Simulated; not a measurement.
A periodic structure is given below.

```
CELL_PARAMETERS angstrom
6.20393 0.00000 0.00000
0.00000 6.20393 0.00000
0.00000 0.00000 6.20393
ATOMIC_POSITIONS crystal
Lu 0.00000 0.00000 0.00000
Lu 0.50000 0.50000 0.00000
Lu 0.50000 0.00000 0.50000
Lu 0.00000 0.50000 0.50000
Bi 0.00000 0.00000 0.49194
Bi 0.50000 0.50000 0.49194
Bi 0.50000 0.00000 0.99194
Bi 0.00000 0.50000 0.99194
```

### Work out the structure from the coordinates.

Formula: LuBi. Strictly the space group is I4mm (No. 107, within 0.01 Å). It is a distorted form of a face-centred cubic structure, space group Fm-3m (No. 225) within 0.25 Å: rock salt (NaCl type). The cell comprises 4 formula units: 4 Lu, 4 Bi. Each Lu atom is coordinated by six Bi in an octahedral arrangement at 3.05 to 3.15 Å. Around each Bi lie six Lu in an octahedral arrangement at 3.05 to 3.15 Å. The bonds build a three-dimensional framework.

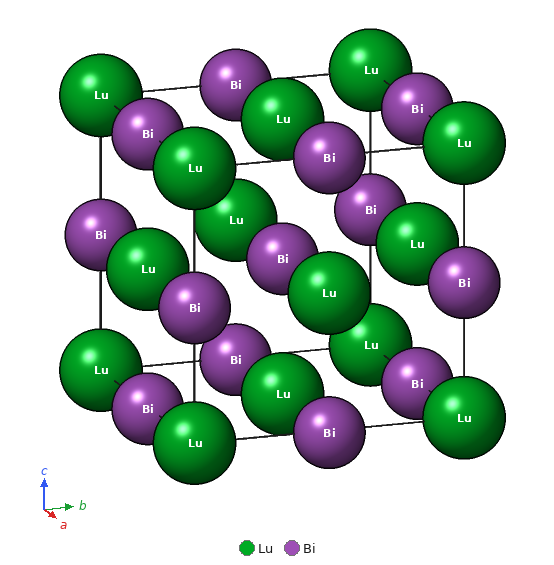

Spheres-only representation of a periodic structure, projected slightly off an axis. The edges of the drawn cell (a repeat of the simulation cell) are marked.

The initial geometry was a structure listed in the Materials Project. The cell was then strained or its atoms displaced on purpose. It went into a calculation with the program.

The run behind this (2 atoms in its input) took 7.5 s on one thread (processor not recorded). The program was a development build.
